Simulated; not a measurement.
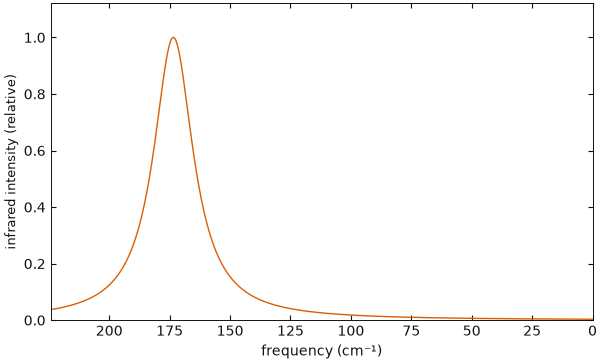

Plotted: infrared spectrum of the zone-centre phonons for Rb₂O, space group Fm-3m (No. 225). Lines are broadened by Lorentzians of 20 cm⁻¹ full width; the spectrum is scaled to its strongest line. These are zero-field (TO) frequencies; inactive modes don't show.

Starting cell:
```yaml
crystal:
  lattice:
    - [0.00000, 3.34493, 3.34493]
    - [3.34493, 0.00000, 3.34493]
    - [3.34493, 3.34493, 0.00000]
  atoms:
    - { symbol: Rb, position: [0.25000, 0.25000, 0.25000] }
    - { symbol: Rb, position: [0.75000, 0.75000, 0.75000] }
    - { symbol: O, position: [0.00000, 0.00000, 0.00000] }
```

Computed with an electronic-structure code: perturbation theory at the zone centre of a relaxed insulator, optical modes (intensities summed over a level), dielectric tensors and Born charges, a negative frequency is imaginary, spin-unpolarised plane waves. Level: PBEsol.

| setting | value |
| --- | --- |
| periodic directions | 3 |
| potentials | PAW |
| wave cutoff | 420 eV |
| k mesh | 6×6×6 |

Q: Which are the strongest infrared lines?

A: The strongest infrared line is at 173.5 cm⁻¹, the only infrared-active level.

Timing: the PBEsol phonon run behind this took 21 s on 2 threads (processor not recorded). The command was `dft run input.yaml --threads 2 --pin off --max-ram 2211MiB --backend cpu --events-out ev --progress --plain --runs-dir out`. The program was a development build.
